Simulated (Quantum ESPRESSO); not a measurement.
## Nb: 7 runs along one coordinate

System: Nb (Fm-3m, 1 atom in the cell).
Method: Kohn-Sham DFT of a periodic cell, PBE, SSSP 1.3 efficiency PBE, no spin polarisation (Quantum ESPRESSO 7.5).

The 7 runs differ only in the geometry, by an even scaling of the cell at fixed fractional positions. The structure derives from an entry of the Crystallography Open Database.

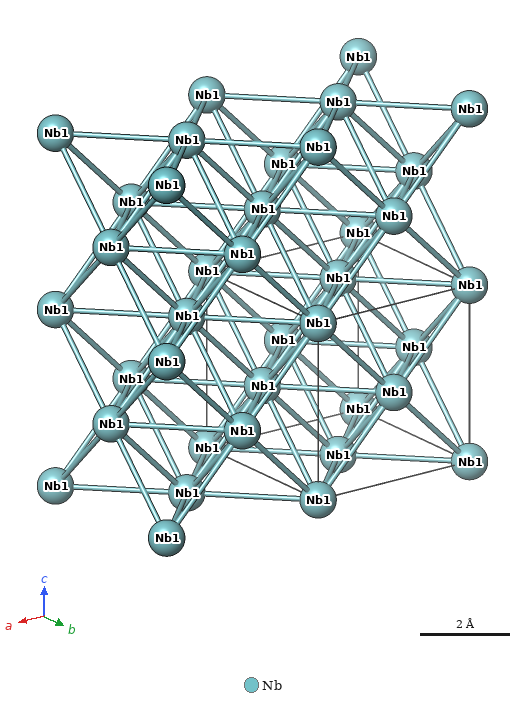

Figure 1. The structure of run 4 (ball-and-stick view of the cell 4 times as large as that of the calculation, set on its symmetry axes, repeated 2 × 1 × 2, seen at an oblique angle; atoms are numbered from 1 in the order of the input).

### Input of run 4
```
&CONTROL
  calculation = 'scf'
  prefix = 'pwscf'
  outdir = './tmp'
  pseudo_dir = './pseudo'
  tprnfor = .true.
  tstress = .true.
  disk_io = 'low'
/
&SYSTEM
  ibrav = 0
  nat = 1
  ntyp = 1
  ecutwfc = 55
  ecutrho = 440
  nbnd = 12
  occupations = 'smearing'
  smearing = 'fd'
  degauss = 0.00367493
/
&ELECTRONS
  conv_thr = 2d-10
  electron_maxstep = 120
  mixing_beta = 0.5
/
ATOMIC_SPECIES
Nb    92.9064 Nb.pbe-spn-kjpaw_psl.0.3.0.UPF
CELL_PARAMETERS angstrom
   0.0000000000    2.1150000000    2.1150000000
   2.1150000000    0.0000000000    2.1150000000
   2.1150000000    2.1150000000    0.0000000000
ATOMIC_POSITIONS crystal
Nb     0.0000000000    0.0000000000    0.0000000000
K_POINTS automatic
11 11 11 0 0 0
```

### File pp_density.in of run 4
```
&INPUTPP
  prefix = 'pwscf'
  outdir = './tmp'
  filplot = 'density.dat'
  plot_num = 0
/
&PLOT
  nfile = 1
  filepp(1) = 'density.dat'
  iflag = 3
  output_format = 6
  fileout = 'density.cube'
/
```

### File pp_potential.in of run 4
```
&INPUTPP
  prefix = 'pwscf'
  outdir = './tmp'
  filplot = 'potential.dat'
  plot_num = 11
/
&PLOT
  nfile = 1
  filepp(1) = 'potential.dat'
  iflag = 3
  output_format = 6
  fileout = 'potential.cube'
/
```

Command:
```bash
OMP_NUM_THREADS=1 pw.x -in pw.in > pw.out
OMP_NUM_THREADS=1 pp.x -in pp_density.in > pp_density.out
OMP_NUM_THREADS=1 pp.x -in pp_potential.in > pp_potential.out
```

Run 6 has the same physical settings and fractional positions; its lattice vectors (Å) are:
```
   0.000000    2.142832    2.142832
   2.142832    0.000000    2.142832
   2.142832    2.142832    0.000000
```

### Results, with one run withheld

```csv
run,volume per atom (Å³),"free energy per atom, from the lowest run given (meV)",pressure (GPa)
1,17.786,25.41,9.10
2,18.165,8.14,5.05
3,18.543,0.00,1.38
4,18.922,0.13,−1.94
5,19.300,7.74,−4.94
6,19.679,?,?
7,20.057,42.45,−10.08
```

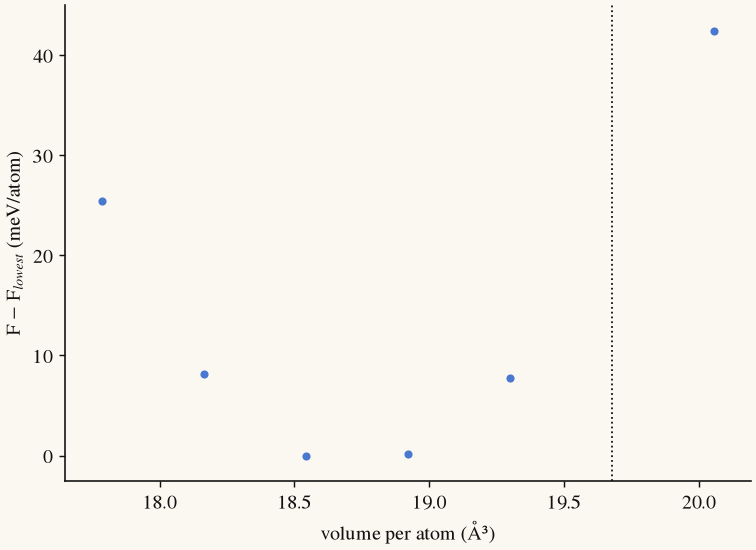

Figure 2. Free energy per atom of the runs given; the dotted line marks run 6.

What should run 6 give?

A cubic polynomial in V^(−2/3) (the Birch–Murnaghan form), fitted to the 6 runs given, misses them by at most 0.02 meV per atom. With x = V^(−2/3) − 0.14158 Å⁻², it reads F = −0.84673 − 509.42 x + 1.0753e+06 x² + 1.8378e+05 x³ (meV per atom). At run 6 it gives 22.07 meV per atom, and the run itself gives 22.05. The slope of the fit gives a pressure −dF/dV of −7.40 GPa there, and the run prints −7.64 GPa. The two needn't agree exactly: the fit is approximate, and the printed stress is taken on a finite basis. The fit has its minimum at 18.724 Å³ per atom, where V d²F/dV² gives 165 GPa: the bulk modulus at this level, since symmetry fixes the shape and the positions.

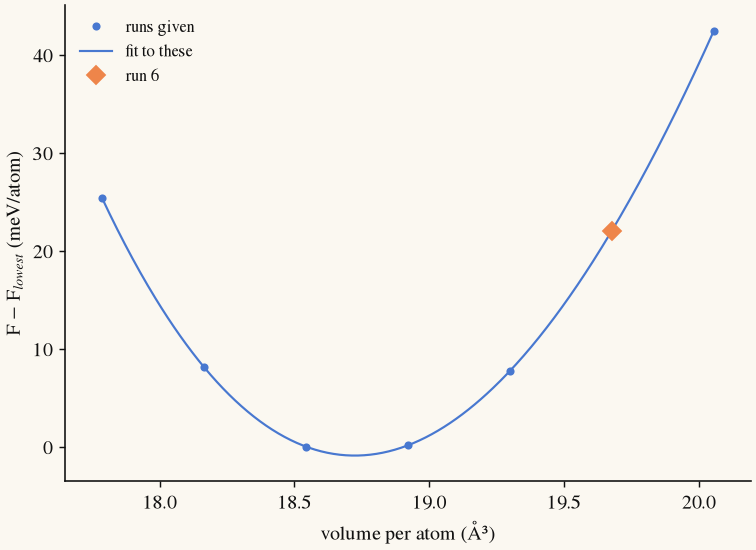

Figure 3. The fit and the withheld run.

### Some lines of the output (run 6)
```
[...]
     unit-cell volume          =     132.7979 (a.u.)^3
     number of k points=    56  Fermi-Dirac smearing, width (Ry)=  0.0037
     total energy              =    -334.22736445 Ry
     total energy              =    -334.24238281 Ry
     total energy              =    -334.24266122 Ry
     total energy              =    -334.24269397 Ry
     total energy              =    -334.24269914 Ry
     total energy              =    -334.24269929 Ry
     the Fermi energy is    16.5537 ev
!    total energy              =    -334.24269929 Ry
     The total energy is F=E-TS. E is the sum of the following terms:
     Computing stress (Cartesian axis) and pressure
          total   stress  (Ry/bohr**3)                   (kbar)     P=      -76.39
```

Cost: 7 timed runs behind this (PBE single point) took 8.8 to 12 s of wall time each (median 8.9 s), on one thread of Intel Xeon 6975P-C (Granite Rapids). The hosts were shared with other jobs, which can slow a run.
